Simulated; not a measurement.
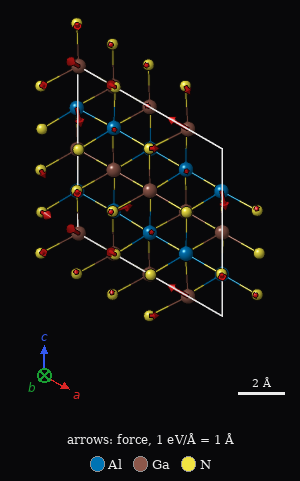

Starting geometry of a defect cell of composition Al₈Ga₈N₁₅ (cell charge +1) with the computed forces as red arrows. A ball-and-stick model of the cell of the calculation, seen along the b axis.

Case: N vacancy (site g), charge +1, atoms relaxed at the host's cell.

Method: DFT PBE, scalar-relativistic, plane waves, PAW.

Input
```yaml
crystal:
  lattice:
    - [6.3365469518, 0.0, -4.4631407588]
    - [-6.3365469518, 0.0, -4.4631407588]
    - [0.0, 6.3365469518, 4.4631407588]
  atoms:
    - { symbol: Al, position: [0.2506861541, 0.5006861541, 0.256482117] }
    - { symbol: Al, position: [-0.0057959629, 0.2442040371, 0.743517883] }
    - { symbol: Al, position: [0.4992391245, 0.2477544248, 0.2485358658] }
    - { symbol: Al, position: [-0.0022455752, 0.7492391245, 0.2485358658] }
    - { symbol: Al, position: [0.749218559, 0.5007032587, 0.7514641342] }
    - { symbol: Al, position: [0.2507032587, -0.000781441, 0.7514641342] }
    - { symbol: Al, position: [0.7496862521, -0.0003137479, 0.2475938728] }
    - { symbol: Al, position: [0.5020923793, 0.7520923793, 0.7524061272] }
    - { symbol: Ga, position: [0.0072236063, 0.0134086119, 0.0] }
    - { symbol: Ga, position: [0.750224257, 0.7495107224, 0.5005569322] }
    - { symbol: Ga, position: [0.2501022679, 0.747786953, 0.0] }
    - { symbol: Ga, position: [0.7634086119, 0.2572236063, 0.0] }
    - { symbol: Ga, position: [0.4995107224, 0.000224257, 0.5005569322] }
    - { symbol: Ga, position: [-0.0010462098, 0.4996673248, 0.4994430678] }
    - { symbol: Ga, position: [0.497786953, 0.5001022679, 0.0] }
    - { symbol: Ga, position: [0.2496673248, 0.2489537902, 0.4994430678] }
    - { symbol: "N", position: [0.7529194401, 0.0029194401, 0.4976949702] }
    - { symbol: "N", position: [0.2593007991, 0.0021590547, 0.0] }
    - { symbol: "N", position: [0.7521590547, 0.5093007991, 0.0] }
    - { symbol: "N", position: [0.5058929204, 0.2558929204, 0.5] }
    - { symbol: "N", position: [0.0058929204, 0.7558929204, 0.5] }
    - { symbol: "N", position: [0.5051039557, 0.7551039557, 0.0] }
    - { symbol: "N", position: [0.2552244699, 0.5052244699, 0.5023050298] }
    - { symbol: "N", position: [0.2414590584, 0.7398452365, 0.2486082516] }
    - { symbol: "N", position: [0.9928508067, 0.4912369848, 0.7513917484] }
    - { symbol: "N", position: [0.4898452365, 0.4914590584, 0.2486082516] }
    - { symbol: "N", position: [0.9945804023, 0.9952385906, 0.2489239489] }
    - { symbol: "N", position: [0.7456564535, 0.7463146417, 0.7510760511] }
    - { symbol: "N", position: [0.2412369848, 0.2428508067, 0.7513917484] }
    - { symbol: "N", position: [0.7452385906, 0.2445804023, 0.2489239489] }
    - { symbol: "N", position: [0.4963146417, 0.9956564535, 0.7510760511] }
  host:
    lattice:
      - [3.1682734759, 0.0, 0.0]
      - [0.0, 3.1682734759, 0.0]
      - [0.0, 0.0, 4.4631407588]
    atoms:
      - { symbol: Al, position: [0.5, 0.5, 0.5] }
      - { symbol: Ga, position: [0.0, 0.0, 0.0] }
      - { symbol: "N", position: [0.5, 0.0, 0.7382749162] }
      - { symbol: "N", position: [0.0, 0.5, 0.2617250838] }
total_charge: 1
basis:
  ecutwfc: 420
  xc_grid: 2
kpoints:
  mp_grid: { grid: [2, 2, 2], shift: [0.5, 0.5, 0.5] }
hamiltonian:
  xc: pbe
scf:
  occupations: { method: gaussian, width: 0.01 }
output:
  forces: true
  stress: false
  eigenvalues: true
  charged_corrections:
    defect_position: [0.00586254, 0.25586254, 0.0]
    epsilon: [[9.6244, 0.0, 0.0], [0.0, 9.6244, 0.0], [0.0, 0.0, 9.6691]]
  write_density: true
  write_potential: true
  elf: true
  volumetric_format: npy
relax:
  adjacent_minimum: "off"
  f_tol: 0.025
  max_steps: 45
```

Command:
```bash
dft run input.yaml --threads 4 --pin off --max-ram 6144MiB --backend cpu --events-out ev --progress --plain --runs-dir out
```

Is this structure relaxed? If not, where do the atoms go?

It isn't relaxed: the largest force vector, on Ga atoms, is 1.16 eV/Å. The final displacements follow the starting forces only in part (cosine between the two patterns 0.77). The largest moves, 0.095 Å, are those of Al1 and Al2. Al1 goes along [3 3 2]. Largest moves by element: Al 0.095 Å, Ga 0.089 Å, N 0.073 Å. The cell doesn't change. Near-neighbour distances that change, for instance: Ga12–N30 2.012 → 1.964 Å, Ga11–N18 1.949 → 1.983 Å, Al1–N24 1.899 → 1.876 Å, Ga12–N19 1.985 → 1.970 Å. Bond angles that change, for instance: N27–Ga9–N28 103.3° → 107.0°, Al4–N19–Ga12 106.6° → 109.9°, N25–Al2–N29 112.0° → 115.0°. The energy falls by 0.236 eV per cell of the calculation in 3 geometry steps. The largest force component goes from 1.1 to 0.015 eV/Å. Cost: 15 s on 4 threads of INTEL(R) XEON(R) PLATINUM 8581C CPU @ 2.10GHz (Emerald Rapids), on a shared host, peak memory 1.1 GiB.

Limits of the set-up: the periodic images lie only 7.8 Å apart, so the values are limited by the cell's size; the cell is charged, on a uniform background, and energies carry no finite-size correction.
